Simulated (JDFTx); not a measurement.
## Run report: YNiC2, geometry relaxation (part 3 of 4)

YNiC2 (4 atoms in the cell); Kohn-Sham DFT of a periodic cell, RPBE, PseudoDojo-SR-PBE-0.5-standard, spin-polarised (JDFTx 1.7.0 (patched build)); cutoff 1333.36 eV, 3×3×3 k-mesh, fermi-dirac of 0.05 eV, collinear spins. The structure derives from a Materials Project entry. The settings are looser than a standard set-up, so the numbers are not reference values.

Geometry of the input (Å; fractional positions):
```
3.6105  0.0000  0.0000
0.0000  2.2428  2.9912
0.0000  -2.2428  2.9912
Y  0.0000  0.0031  0.0031
Ni 0.5000  0.6134  0.6134
C  0.5000  0.1506  0.4558
C  0.5000  0.4558  0.1506
```

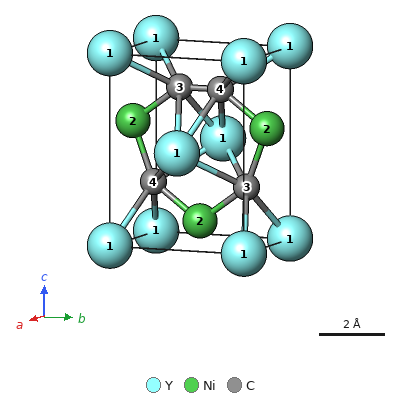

*The input geometry (ball-and-stick view of the cell 2 times as large as that of the calculation, set on its symmetry axes, seen slightly off an axis; atoms are numbered from 1 in the order of the input). An atom can appear more than once, as a periodic image.*

**Log, continued**
```
Setting wave functions to eigenvectors of Hamiltonian
# Lattice vectors:
R =
[      6.87193            0            0  ]
[            0      4.31286     -4.31286  ]
[            0      5.71252      5.71252  ]
unit cell volume = 338.612

# Strain tensor in Cartesian coordinates:
[   0.00718758            0            0  ]
[            0    0.0176002            0  ]
[            0            0    0.0105976  ]

# Stress tensor in Cartesian coordinates [Eh/a0^3]:
[  7.23827e-07            0            0  ]
[            0  7.77451e-06            0  ]
[            0            0  3.00252e-05  ]

# Ionic positions in cartesian coordinates:
ion Y  -0.000000000037770   0.000000000000000   0.059030871944957 1
ion Ni   3.435964887378415  -0.000000000000000   7.036854839679245 1
ion C   3.435964887378415  -1.294856811494525   3.438467232084958 1
ion C   3.435964887378415   1.294856811494525   3.438467232084958 1

# Forces in Cartesian coordinates:
force Y   0.000000000000000   0.000000000000000  -0.000158814350926 1
force Ni   0.000000000000000   0.000000000000000   0.000060463475883 1
force C   0.000000000000000  -0.000216272297229   0.000002115709300 1
force C   0.000000000000000   0.000216272297229   0.000002115709300 1

# Energy components:
   Eewald =     -131.6391665059185527
       EH =       74.1454015920045464
     Eloc =     -205.5436183288840652
      Enl =      -22.6571110588781686
      Exc =      -33.7678233034545130
 Exc_core =        6.5745214959637428
       KE =       98.7081951629148762
-------------------------------------
     Etot =     -214.1796009462521511
       TS =        0.0002456162991939
-------------------------------------
        F =     -214.1798465625513472

LatticeMinimize: Iter:   6  F: -214.179846562551347  |grad|_K:  1.564e-03  alpha:  1.000e+00  linmin: -2.975e-01

#--- Lowdin population analysis ---
# oxidation-state Y +0.578
# magnetic-moments Y -0.000
# oxidation-state Ni +0.784
# magnetic-moments Ni +0.000
# oxidation-state C -0.579 -0.579
# magnetic-moments C +0.000 +0.000

-------- Electronic minimization -----------
Will mix electronic density at each iteration.
	FillingsUpdate:  mu: +0.501660374  nElectrons: 37.000000  magneticMoment: [ Abs: 0.00000  Tot: -0.00000 ]
	FillingsUpdate:  mu: +0.502039947  nElectrons: 37.000000  magneticMoment: [ Abs: 0.00000  Tot: -0.00000 ]
SCF: Cycle:  0   F: -214.179850132623983   dF: -1.775e-07   |Residual|: 5.635e-04   |deigs|: 2.571e-07
	FillingsUpdate:  mu: +0.501964920  nElectrons: 37.000000  magneticMoment: [ Abs: 0.00000  Tot: -0.00000 ]
SCF: Cycle:  1   F: -214.179848455000553   dF: +1.678e-06   |Residual|: 1.161e-03   |deigs|: 1.505e-04
	FillingsUpdate:  mu: +0.502019582  nElectrons: 37.000000  magneticMoment: [ Abs: 0.00000  Tot: -0.00000 ]
[... 4 further cycles ...]
SCF: Cycle:  6   F: -214.179850731852810   dF: -3.363e-10   |Residual|: 4.778e-06   |deigs|: 3.917e-07
	FillingsUpdate:  mu: +0.502023145  nElectrons: 37.000000  magneticMoment: [ Abs: 0.00000  Tot: +0.00000 ]
SCF: Cycle:  7   F: -214.179850732052643   dF: -1.998e-10   |Residual|: 2.143e-06   |deigs|: 4.913e-07
SCF: Converged (|Delta E|<1.000000e-09 for 2 iters).

Setting wave functions to eigenvectors of Hamiltonian
# Lattice vectors:
R =
[      6.87157            0            0  ]
[            0      4.31199     -4.31199  ]
[            0       5.7103       5.7103  ]
unit cell volume = 338.394

# Strain tensor in Cartesian coordinates:
[   0.00713504            0            0  ]
[            0    0.0173949            0  ]
[            0            0    0.0102049  ]

# Stress tensor in Cartesian coordinates [Eh/a0^3]:
[ -7.15565e-07            0            0  ]
[            0  3.41513e-06            0  ]
[            0            0  2.52264e-05  ]

# Ionic positions in cartesian coordinates:
ion Y  -0.000000000037768   0.000000000000000   0.058682220939229 1
ion Ni   3.435785648542943   0.000000000000000   7.034048225001339 1
ion C   3.435785648542943  -1.294804913151642   3.437330020062573 1
ion C   3.435785648542943   1.294804913151642   3.437330020062574 1

# Forces in Cartesian coordinates:
force Y   0.000000000000000  -0.000000000000000  -0.000109802049568 1
force Ni   0.000000000000000  -0.000000000000000   0.000070643499472 1
force C   0.000000000000000  -0.000233203471811  -0.000029539595289 1
force C   0.000000000000000   0.000233203471811  -0.000029539595289 1

# Energy components:
   Eewald =     -131.6635580387745108
       EH =       74.1333930090134032
     Eloc =     -205.5085388177653556
      Enl =      -22.6567810643031002
      Exc =      -33.7686181691452276
 Exc_core =        6.5745214080367811
       KE =       98.7099764042653476
-------------------------------------
     Etot =     -214.1796052686726455
       TS =        0.0002454633799998
-------------------------------------
        F =     -214.1798507320526426

LatticeMinimize: Iter:   7  F: -214.179850732052643  |grad|_K:  1.300e-03  alpha:  1.000e+00  linmin: -6.162e-01

#--- Lowdin population analysis ---
# oxidation-state Y +0.578
# magnetic-moments Y -0.000
# oxidation-state Ni +0.784
# magnetic-moments Ni +0.000
# oxidation-state C -0.579 -0.579
# magnetic-moments C +0.000 +0.000

-------- Electronic minimization -----------
Will mix electronic density at each iteration.
	FillingsUpdate:  mu: +0.502023145  nElectrons: 37.000000  magneticMoment: [ Abs: 0.00000  Tot: +0.00000 ]
	FillingsUpdate:  mu: +0.503100764  nElectrons: 37.000000  magneticMoment: [ Abs: 0.00000  Tot: +0.00000 ]
SCF: Cycle:  0   F: -214.179851614786628   dF: -5.302e-07   |Residual|: 2.054e-03   |deigs|: 2.877e-06
	FillingsUpdate:  mu: +0.502817813  nElectrons: 37.000000  magneticMoment: [ Abs: 0.00000  Tot: +0.00000 ]
SCF: Cycle:  1   F: -214.179826747383970   dF: +2.487e-05   |Residual|: 4.432e-03   |deigs|: 5.713e-04
	FillingsUpdate:  mu: +0.503019943  nElectrons: 37.000000  magneticMoment: [ Abs: 0.00000  Tot: +0.00000 ]
[... 6 further cycles ...]
SCF: Cycle:  8   F: -214.179859828120556   dF: -5.910e-10   |Residual|: 2.388e-06   |deigs|: 1.450e-06
	FillingsUpdate:  mu: +0.503031306  nElectrons: 37.000000  magneticMoment: [ Abs: 0.00000  Tot: -0.00000 ]
SCF: Cycle:  9   F: -214.179859828301318   dF: -1.808e-10   |Residual|: 5.172e-06   |deigs|: 2.045e-07
SCF: Converged (|Delta E|<1.000000e-09 for 2 iters).

Setting wave functions to eigenvectors of Hamiltonian
# Lattice vectors:
R =
[      6.87184            0            0  ]
[            0      4.31076     -4.31076  ]
[            0      5.70139      5.70139  ]
unit cell volume = 337.783

# Strain tensor in Cartesian coordinates:
[   0.00717484            0            0  ]
[            0     0.017103            0  ]
[            0            0   0.00862834  ]

# Stress tensor in Cartesian coordinates [Eh/a0^3]:
[ -4.62507e-06            0            0  ]
[            0 -8.61913e-06            0  ]
[            0            0  8.99651e-06  ]

# Ionic positions in cartesian coordinates:
ion Y  -0.000000000037769   0.000000000000000   0.057971377583963 1
ion Ni   3.435921453812041   0.000000000000000   7.023583635828375 1
ion C   3.435921453812041  -1.294633125181408   3.432018747506544 1
ion C   3.435921453812041   1.294633125181408   3.432018747506543 1

# Forces in Cartesian coordinates:
force Y   0.000000000000000   0.000000000000000   0.000027810108511 1
force Ni   0.000000000000000  -0.000000000000000   0.000084537811409 1
force C   0.000000000000000  -0.000364890678901  -0.000100567304236 1
force C   0.000000000000000   0.000364890678901  -0.000100567304236 1

# Energy components:
   Eewald =     -131.7289629141876617
       EH =       74.1024921527359055
     Eloc =     -205.4160795746085739
      Enl =      -22.6558083460419368
      Exc =      -33.7709362699978755
 Exc_core =        6.5745212071210810
       KE =       98.7151587684342786
-------------------------------------
     Etot =     -214.1796149765447694
       TS =        0.0002448517565415
-------------------------------------
        F =     -214.1798598283013177

LatticeMinimize: Iter:   8  F: -214.179859828301318  |grad|_K:  8.468e-04  alpha:  1.000e+00  linmin: -5.064e-01

#--- Lowdin population analysis ---
# oxidation-state Y +0.577
# magnetic-moments Y +0.000
# oxidation-state Ni +0.785
# magnetic-moments Ni -0.000
# oxidation-state C -0.580 -0.580
# magnetic-moments C -0.000 -0.000

-------- Electronic minimization -----------
Will mix electronic density at each iteration.
	FillingsUpdate:  mu: +0.503031306  nElectrons: 37.000000  magneticMoment: [ Abs: 0.00000  Tot: +0.00000 ]
	FillingsUpdate:  mu: +0.503112032  nElectrons: 37.000000  magneticMoment: [ Abs: 0.00000  Tot: +0.00000 ]
SCF: Cycle:  0   F: -214.179861962471392   dF: -1.669e-06   |Residual|: 6.734e-04   |deigs|: 5.342e-07
	FillingsUpdate:  mu: +0.503031990  nElectrons: 37.000000  magneticMoment: [ Abs: 0.00000  Tot: +0.00000 ]
SCF: Cycle:  1   F: -214.179860430156737   dF: +1.532e-06   |Residual|: 1.157e-03   |deigs|: 1.611e-04
	FillingsUpdate:  mu: +0.503090662  nElectrons: 37.000000  magneticMoment: [ Abs: 0.00000  Tot: +0.00000 ]
[... 5 further cycles ...]
SCF: Cycle:  7   F: -214.179862772778563   dF: -3.921e-10   |Residual|: 1.949e-06   |deigs|: 5.328e-07
	FillingsUpdate:  mu: +0.503091128  nElectrons: 37.000000  magneticMoment: [ Abs: 0.00000  Tot: -0.00000 ]
SCF: Cycle:  8   F: -214.179862772946620   dF: -1.681e-10   |Residual|: 9.214e-07   |deigs|: 1.259e-07
SCF: Converged (|Delta E|<1.000000e-09 for 2 iters).

Setting wave functions to eigenvectors of Hamiltonian
# Lattice vectors:
R =
[       6.8735            0            0  ]
[            0      4.31203     -4.31203  ]
[            0      5.69716      5.69716  ]
unit cell volume = 337.713

# Strain tensor in Cartesian coordinates:
[   0.00741822            0            0  ]
[            0    0.0174031            0  ]
[            0            0   0.00787989  ]

# Stress tensor in Cartesian coordinates [Eh/a0^3]:
[ -3.86685e-06            0            0  ]
[            0 -5.45669e-06            0  ]
[            0            0  4.57204e-06  ]

# Ionic positions in cartesian coordinates:
ion Y  -0.000000000037778   0.000000000000000   0.058328267378714 1
ion Ni   3.436751719611577  -0.000000000000000   7.018540054511742 1
ion C   3.436751719611577  -1.295332811750451   3.429187967932789 1
ion C   3.436751719611577   1.295332811750451   3.429187967932789 1

# Forces in Cartesian coordinates:
force Y   0.000000000000000   0.000000000000000   0.000073156017834 1
force Ni   0.000000000000000   0.000000000000000   0.000076631007588 1
force C   0.000000000000000   0.000086500660174  -0.000115616089473 1
force C   0.000000000000000  -0.000086500660174  -0.000115616089473 1

# Energy components:
   Eewald =     -131.7318980008028007
       EH =       74.1029585106983291
     Eloc =     -205.4133876388328304
      Enl =      -22.6551836354864733
      Exc =      -33.7709757108083082
 Exc_core =        6.5745211396759995
       KE =       98.7143469617893459
-------------------------------------
     Etot =     -214.1796183737667718
       TS =        0.0002443991798349
-------------------------------------
        F =     -214.1798627729466205

LatticeMinimize: Iter:   9  F: -214.179862772946620  |grad|_K:  4.572e-04  alpha:  1.000e+00  linmin: -6.710e-01

#--- Lowdin population analysis ---
# oxidation-state Y +0.577
# magnetic-moments Y +0.000
# oxidation-state Ni +0.786
# magnetic-moments Ni -0.000
# oxidation-state C -0.580 -0.580
# magnetic-moments C -0.000 -0.000

-------- Electronic minimization -----------
Will mix electronic density at each iteration.
	FillingsUpdate:  mu: +0.503091128  nElectrons: 37.000000  magneticMoment: [ Abs: 0.00000  Tot: -0.00000 ]
	FillingsUpdate:  mu: +0.502966695  nElectrons: 37.000000  magneticMoment: [ Abs: 0.00000  Tot: -0.00000 ]
SCF: Cycle:  0   F: -214.179863756297067   dF: -5.737e-07   |Residual|: 2.335e-04   |deigs|: 1.275e-07
	FillingsUpdate:  mu: +0.502942216  nElectrons: 37.000000  magneticMoment: [ Abs: 0.00000  Tot: -0.00000 ]
SCF: Cycle:  1   F: -214.179863676540805   dF: +7.976e-08   |Residual|: 3.295e-04   |deigs|: 4.871e-05
	FillingsUpdate:  mu: +0.502959762  nElectrons: 37.000000  magneticMoment: [ Abs: 0.00000  Tot: -0.00000 ]
[... 3 further cycles ...]
SCF: Cycle:  5   F: -214.179863864009747   dF: -5.832e-10   |Residual|: 3.984e-06   |deigs|: 3.121e-07
	FillingsUpdate:  mu: +0.502957830  nElectrons: 37.000000  magneticMoment: [ Abs: 0.00000  Tot: -0.00000 ]
SCF: Cycle:  6   F: -214.179863864262387   dF: -2.526e-10   |Residual|: 1.921e-06   |deigs|: 2.162e-07
SCF: Converged (|Delta E|<1.000000e-09 for 2 iters).

Setting wave functions to eigenvectors of Hamiltonian
# Lattice vectors:
R =
[      6.87465            0            0  ]
[            0      4.31314     -4.31314  ]
[            0      5.69584      5.69584  ]
unit cell volume = 337.779

# Strain tensor in Cartesian coordinates:
[   0.00758638            0            0  ]
[            0    0.0176653            0  ]
[            0            0   0.00764725  ]

# Stress tensor in Cartesian coordinates [Eh/a0^3]:
[ -2.95228e-06            0            0  ]
[            0 -2.95952e-06            0  ]
[            0            0  4.33874e-06  ]

# Ionic positions in cartesian coordinates:
ion Y  -0.000000000037785   0.000000000000000   0.058763600343993 1
ion Ni   3.437325378882653  -0.000000000000000   7.017378617625042 1
ion C   3.437325378882653  -1.295508355232064   3.427942738607989 1
ion C   3.437325378882653   1.295508355232064   3.427942738607989 1

# Forces in Cartesian coordinates:
force Y   0.000000000000000   0.000000000000000   0.000053998143706 1
force Ni   0.000000000000000  -0.000000000000000   0.000025392607953 1
force C   0.000000000000000   0.000185709034222  -0.000081295832725 1
force C   0.000000000000000  -0.000185709034221  -0.000081295832725 1

# Energy components:
   Eewald =     -131.7219535091079763
       EH =       74.1088926779630128
     Eloc =     -205.4287761361540845
      Enl =      -22.6551321599475166
      Exc =      -33.7707209897491012
 Exc_core =        6.5745211676969184
       KE =       98.7135493307378056
-------------------------------------
     Etot =     -214.1796196185609915
       TS =        0.0002442457014028
-------------------------------------
        F =     -214.1798638642623871

LatticeMinimize: Iter:  10  F: -214.179863864262387  |grad|_K:  4.139e-04  alpha:  1.000e+00  linmin: -4.479e-01

#--- Lowdin population analysis ---
# oxidation-state Y +0.577
# magnetic-moments Y +0.000
# oxidation-state Ni +0.786
# magnetic-moments Ni -0.000
# oxidation-state C -0.580 -0.580
# magnetic-moments C +0.000 +0.000

-------- Electronic minimization -----------
Will mix electronic density at each iteration.
	FillingsUpdate:  mu: +0.502957830  nElectrons: 37.000000  magneticMoment: [ Abs: 0.00000  Tot: -0.00000 ]
	FillingsUpdate:  mu: +0.502887839  nElectrons: 37.000000  magneticMoment: [ Abs: 0.00000  Tot: -0.00000 ]
SCF: Cycle:  0   F: -214.179864526759303   dF: -1.006e-06   |Residual|: 5.173e-04   |deigs|: 3.108e-07
	FillingsUpdate:  mu: +0.502818482  nElectrons: 37.000000  magneticMoment: [ Abs: 0.00000  Tot: -0.00000 ]
SCF: Cycle:  1   F: -214.179863439609164   dF: +1.087e-06   |Residual|: 9.771e-04   |deigs|: 1.397e-04
	FillingsUpdate:  mu: +0.502865651  nElectrons: 37.000000  magneticMoment: [ Abs: 0.00000  Tot: -0.00000 ]
[... 4 further cycles ...]
SCF: Cycle:  6   F: -214.179865086834354   dF: -8.411e-10   |Residual|: 3.809e-06   |deigs|: 3.188e-07
	FillingsUpdate:  mu: +0.502866678  nElectrons: 37.000000  magneticMoment: [ Abs: 0.00000  Tot: +0.00000 ]
SCF: Cycle:  7   F: -214.179865087040810   dF: -2.065e-10   |Residual|: 1.396e-06   |deigs|: 2.543e-07
SCF: Converged (|Delta E|<1.000000e-09 for 2 iters).

Setting wave functions to eigenvectors of Hamiltonian
# Lattice vectors:
R =
[      6.87642            0            0  ]
[            0      4.31454     -4.31454  ]
[            0      5.69317      5.69317  ]
unit cell volume = 337.817

# Strain tensor in Cartesian coordinates:
[   0.00784557            0            0  ]
[            0    0.0179949            0  ]
[            0            0   0.00717521  ]

# Stress tensor in Cartesian coordinates [Eh/a0^3]:
[ -1.86362e-06            0            0  ]
[            0 -1.22035e-06            0  ]
[            0            0  2.45557e-06  ]

# Ionic positions in cartesian coordinates:
ion Y  -0.000000000037794   0.000000000000000   0.059392195643972 1
ion Ni   3.438209589255393   0.000000000000000   7.014662267032147 1
ion C   3.438209589255393  -1.295593357777926   3.425723338429896 1
ion C   3.438209589255393   1.295593357777926   3.425723338429896 1

# Forces in Cartesian coordinates:
force Y   0.000000000000000   0.000000000000000   0.000029642399729 1
force Ni   0.000000000000000  -0.000000000000000   0.000000462971085 1
force C   0.000000000000000   0.000186091312605  -0.000054873752661 1
force C   0.000000000000000  -0.000186091312605  -0.000054873752661 1

# Energy components:
   Eewald =     -131.7132556998432733
       EH =       74.1150180883253427
     Eloc =     -205.4434363764606815
      Enl =      -22.6550762360312561
      Exc =      -33.7706473421824001
 Exc_core =        6.5745211708525328
       KE =       98.7132552870530162
-------------------------------------
     Etot =     -214.1796211082867671
       TS =        0.0002439787540359
-------------------------------------
        F =     -214.1798650870408096

LatticeMinimize: Iter:  11  F: -214.179865087040810  |grad|_K:  3.178e-04  alpha:  1.000e+00  linmin: -5.326e-01
```

The command was `jdftx -c 1 -i YNiC2.in -o YNiC2.out`.
